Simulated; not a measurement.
# Calculations on YTlS2

Part 1: Relaxation

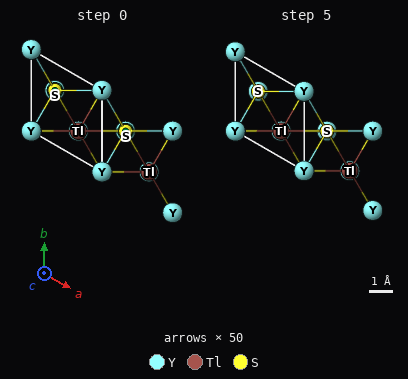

The structure of a crystal of YTlS2 (set up in R-3m) before (left) and after (right) a relaxation, at one scale. The green arrows give the displacements (the part carried along by the change of the cell is left out), 50 times their true length.

The picture is a ball-and-stick view of the conventional cell (3 times the calculation's cell), repeated 2 × 1 × 1 with one cell outlined, seen along the c axis. Lengths and directions refer to the drawn axes.

Case: relaxed at 30 GPa.

Theory: DFT PBE, scalar-relativistic, plane waves, PAW. Settings: plane-wave cutoff 420 eV; k-point mesh 9 × 9 × 9; occupations gaussian; smearing width 0.02 eV; target pressure 30 GPa; no spin polarisation; cell and atoms relaxed; force threshold 0.008 eV/Å; at most 50 steps.

Question: Describe what moved and what it gained.

Answer: Over 3 accepted moves (5 points after the start) the energy rises by 140 meV per atom. With the target pressure of 30 GPa, the enthalpy E + pV changes by −23.5 meV per atom. The largest force component goes from 0.52 to 0.006 eV/Å. The pressure goes from 25.43 to 29.97 GPa. The line search rejected the trial step at point 1 of the run, counted from 0. The SCF was repeated once at an unchanged geometry on a basis and grid sized afresh for the cell, which shifted the energy by 0.1 meV per atom at most. The largest moves relative to the cell, 0.062 Å, are those of S atoms. Y and Tl stay in place. Cell: a = b 3.635 → 3.536 Å (−2.7 %), c 20.766 → 20.976 Å (+1.0 %). Volume −4.4 %. Some distances before and after: Y–Y 3.635 → 3.536 Å, S–Tl 2.886 → 2.816 Å. Bond angles that change, for instance: S–Y–S 90.1° → 87.1°, S–Y–S 89.9° → 92.9°, Y–S–Y 90.1° → 87.1°. The space group stays R-3m (No. 166).

Part 2: Relaxation

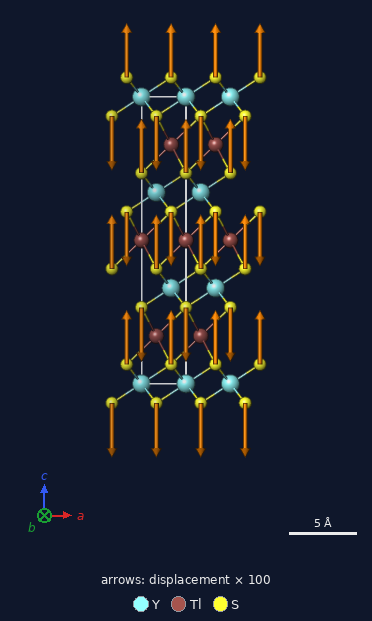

A relaxation of crystalline YTlS$_{2}$ (set up in R-3m). The starting structure is drawn; orange arrows show the displacements (the part carried along by the change of the cell is left out), magnified 100 times.

Style: ball-and-stick. Shown: the conventional cell (3 times the calculation's cell), repeated 2 × 1 × 1 with one cell outlined, along the b axis. Lengths and directions refer to the drawn axes.

Case: relaxed at 8 GPa.

Computed with an electronic-structure code, DFT PBE, scalar-relativistic, plane waves, PAW.

Input
```yaml
crystal:
  lattice:
    - [1.927348744, 1.1127553162, 7.1861546026]
    - [-1.927348744, 1.1127553162, 7.1861546026]
    - [0.0, -2.2255106324, 7.1861546026]
  atoms:
    - { symbol: "Y", position: [0.0, 0.0, 0.0] }
    - { symbol: Tl, position: [0.5, 0.5, 0.5] }
    - { symbol: S, position: [0.7340827414, 0.7340827414, 0.7340827414] }
    - { symbol: S, position: [0.2659172586, 0.2659172586, 0.2659172586] }
basis:
  ecutwfc: 420
kpoints:
  mp_grid: { grid: [9, 9, 9] }
hamiltonian:
  xc: pbe
scf:
  occupations: { method: gaussian, width: 0.02 }
output:
  forces: true
  stress: true
  eigenvalues: true
relax:
  adjacent_minimum: "off"
  f_tol: 0.008
  max_steps: 50
  cell: { stress_tol: 0.08, p_target: 8.0 }
```

What did the optimiser do to the structure, and how much energy did it gain?

Answer. Over 2 accepted moves (4 points after the start) the energy falls by 42.5 meV per cell of the calculation. With the target pressure of 8 GPa, the enthalpy E + pV changes by −20.5 meV per cell of the calculation. Largest force component: 0.45 eV/Å at the start, 0.0013 eV/Å at the end. The pressure goes from 9.28 to 8.00 GPa. The line search rejected the trial step at point 1 of the run, counted from 0. The SCF was repeated once at an unchanged geometry on a basis and grid sized afresh for the cell, which shifted the energy by less than 0.05 meV per cell of the calculation at most. The largest moves relative to the cell, 0.041 Å, are those of S3 and S4. S3 goes along +c. Tl and Y stay in place. The drawn cell changes as follows: a = b 3.855 → 3.853 Å (−0.1 %), c 21.558 → 21.684 Å (+0.6 %); the volume changes by +0.5 %. Among the contacts that change: Y1–S3 2.658 → 2.685 Å, Tl2–S3 3.087 → 3.067 Å. The space group stays R-3m (No. 166).

Part 3: Series

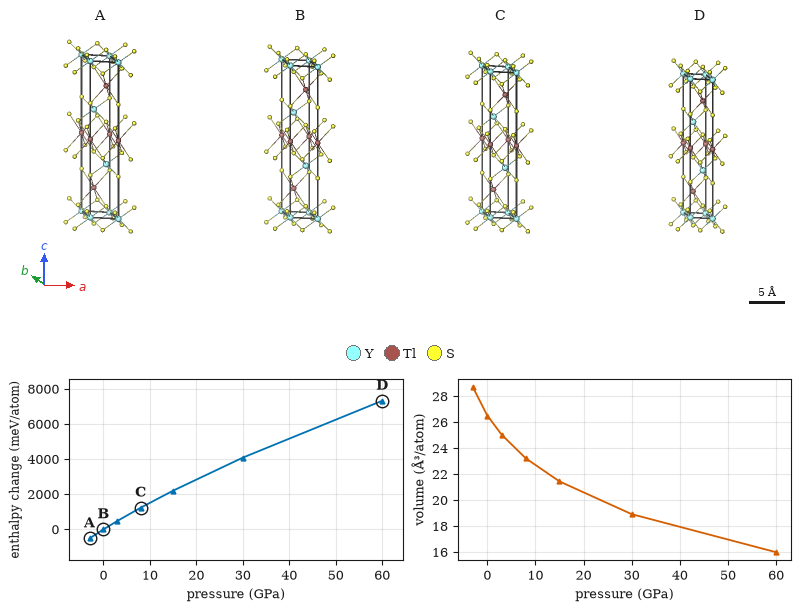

Members of a series of calculations on solid YTlS$_{2}$ (set up in R-3m), marked on the first curve. A ball-and-stick model of the conventional cell (3 times the calculation's cell), seen slightly off an axis. Lengths and directions refer to the drawn axes.

The calculation used an electronic-structure code, DFT PBE, scalar-relativistic, plane waves, PAW. Settings: plane-wave cutoff 420 eV; occupations gaussian; no spin polarisation. The k-mesh is chosen for each cell (9×9×9, 15×15×15). Smearing widths differ between the runs.

**How does the crystal respond to pressure?**

The structure is relaxed at several pressures. A (pressure −3.0 GPa): enthalpy change −516 meV/atom, volume 28.72 Å³ per atom. B (pressure 0.0 GPa): enthalpy change 0.0 meV/atom, volume 26.53 Å³ per atom. C (pressure 8.0 GPa): enthalpy change 1233 meV/atom, volume 23.23 Å³ per atom. D (pressure 60.0 GPa): enthalpy change 7327 meV/atom, volume 15.99 Å³ per atom. The rest compares A with D. Cell: a = b 4.138 → 3.279 Å (−20.7 %), c 23.246 → 20.612 Å (−11.3 %). Volume −44.3 %. Near-neighbour distances before and after: S–Tl 3.386 → 2.630 Å, S–Y 2.807 → 2.485 Å.

Time and hardware: 7 of the runs behind this (inputs of 4 atoms) needed 23 to 80 s of wall time each (median 24 s), on one thread (processor not recorded). Among them: PBE cell relaxation, 24 s. The program was a development build.
